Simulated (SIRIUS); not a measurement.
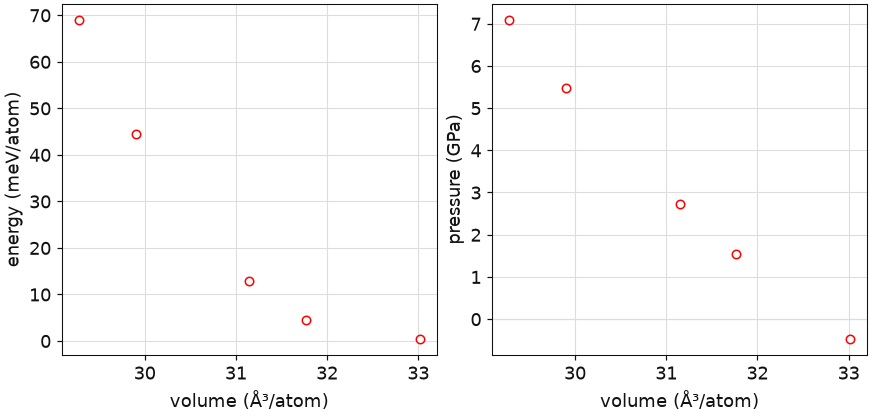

The figure shows the energy and pressure against volume for Te, space group R-3m (No. 166).

Cell as given: a = 3.154 Å, b = 3.154 Å, c = 3.154 Å, α = 93.95°, β = 93.95°, γ = 93.95°; 1 atom.

Calculation (SIRIUS 7.10.0): plane-wave DFT, no spin polarisation; energies at scaled volumes of the given cell, shape and fractions fixed, counted from the fit's minimum, third-order Birch-Murnaghan fit. Level: PBE.

k mesh 9×9×9; occupations Fermi–Dirac; smearing width 0.05 eV; potentials dojo sr pbe 0.4.1 standard; wave cutoff 1102 eV; density cutoff 4408 eV.

The points at volume 30.52 Å³/atom and 32.39 Å³/atom are left out of the plot. What values does the calculation give there?

| volume (Å³/atom) | energy (meV/atom) | pressure (GPa) |
| --- | --- | --- |
| 30.52 | 25.96 | 4.03 |
| 32.39 | 0.50 | 0.48 |

Limits of the calculation: the atomic fractions, and in a volume scan the shape, are frozen while scaling, which makes layered, chain and framework solids too stiff.

The PBE equation of state behind this took 5.9 min of wall time on one thread of Arm Neoverse V2. The host was shared with other jobs.
